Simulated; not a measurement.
System: InSe, space group P6_3/mmc (No. 194).

Starting cell:
```
CELL_PARAMETERS angstrom
-4.03177 0.00000 0.00000
-2.01589 -3.49162 0.00000
0.00000 0.00000 16.76237
ATOMIC_POSITIONS crystal
In 0.33333 0.33333 0.16666
In 0.66667 0.66667 0.66666
In 0.33333 0.33333 0.33334
In 0.66667 0.66667 0.83334
Se 0.33333 0.33333 0.58987
Se 0.66667 0.66667 0.08987
Se 0.33333 0.33333 0.91013
Se 0.66667 0.66667 0.41013
```

Calculation: rigid slide of a crystal across a plane by tilting cell vector c, one fault a cell, unrelaxed, by plane-wave density functional theory with PAW datasets, free energies less that of the undisturbed cell; scalar-relativistic. Level: PBE with D3(BJ), no spin polarisation.

- wave cutoff: 420 eV
- k mesh: 9×9×2
- occupations: Gaussian
- smearing width: 0.03 eV
- k shift: (0, 0, 0) (mesh steps)
- start: relaxed
- height of the cut: 0 (fraction of cell vector c)
- slip vector: (1, 0) (multiples of cell vectors a and b)

The points at slip 0.6, 0.7, 0.8 and 0.9 follow from computed ones by symmetry.

What does the calculation give for the fault energy, shear traction and gap on the k mesh against slip? The slip takes the values 0.0, 0.1, 0.2, 0.3, 0.4, 0.5, 0.6, 0.7, 0.8, 0.9.

The highest fault energy among the points, a lower bound to the barrier to rigid slip along this vector, is 120 mJ/m² at slip 0.5; no local minimum, hence no metastable fault, shows among the points. The shear traction goes from 0.00 GPa at slip 0.0 to −0.48 GPa at 0.9, not monotonically, with a high of 0.94 GPa at 0.3 and a low of −0.94 GPa at 0.7. The gap on the k mesh stays open and runs from 0.369 eV at slip 0.0 to 0.353 eV at 0.9, with its least value, 0.203 eV, at 0.5. The spacing at cut is 3.01 Å.

```json
{"slip (fraction of the slip vector)": "0.0", "fault energy (mJ/m²)": "0.0", "shear traction (GPa)": "0.00", "gap on the k mesh (eV)": "0.369"}
{"slip (fraction of the slip vector)": "0.1", "fault energy (mJ/m²)": "9.8", "shear traction (GPa)": "0.48", "gap on the k mesh (eV)": "0.353"}
{"slip (fraction of the slip vector)": "0.2", "fault energy (mJ/m²)": "37.1", "shear traction (GPa)": "0.84", "gap on the k mesh (eV)": "0.311"}
{"slip (fraction of the slip vector)": "0.3", "fault energy (mJ/m²)": "74.2", "shear traction (GPa)": "0.94", "gap on the k mesh (eV)": "0.260"}
{"slip (fraction of the slip vector)": "0.4", "fault energy (mJ/m²)": "107.1", "shear traction (GPa)": "0.63", "gap on the k mesh (eV)": "0.219"}
{"slip (fraction of the slip vector)": "0.5", "fault energy (mJ/m²)": "120.4", "shear traction (GPa)": "0.00", "gap on the k mesh (eV)": "0.203"}
{"slip (fraction of the slip vector)": "0.6", "fault energy (mJ/m²)": "107.1", "shear traction (GPa)": "-0.63", "gap on the k mesh (eV)": "0.219"}
{"slip (fraction of the slip vector)": "0.7", "fault energy (mJ/m²)": "74.2", "shear traction (GPa)": "-0.94", "gap on the k mesh (eV)": "0.260"}
{"slip (fraction of the slip vector)": "0.8", "fault energy (mJ/m²)": "37.1", "shear traction (GPa)": "-0.84", "gap on the k mesh (eV)": "0.311"}
{"slip (fraction of the slip vector)": "0.9", "fault energy (mJ/m²)": "9.8", "shear traction (GPa)": "-0.48", "gap on the k mesh (eV)": "0.353"}
```

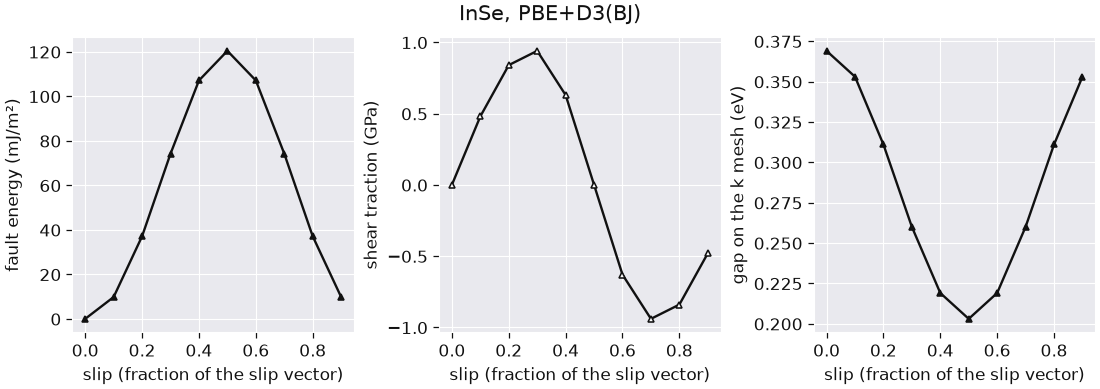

Caveats: odd k mesh can miss points on the zone edge.

Timing: 6 of the runs behind this (PBE+D3(BJ) single point; inputs of 8 atoms) needed 9.8 to 37 s of wall time each (median 34 s), on 2 threads of Arm Neoverse V1. Launch command: `dft run input.yaml --threads 2 --pin off --max-ram 5120MiB --backend cpu --events-out ev --progress --plain --runs-dir out`. The hosts were shared, so the times are rough. The program was a development build.
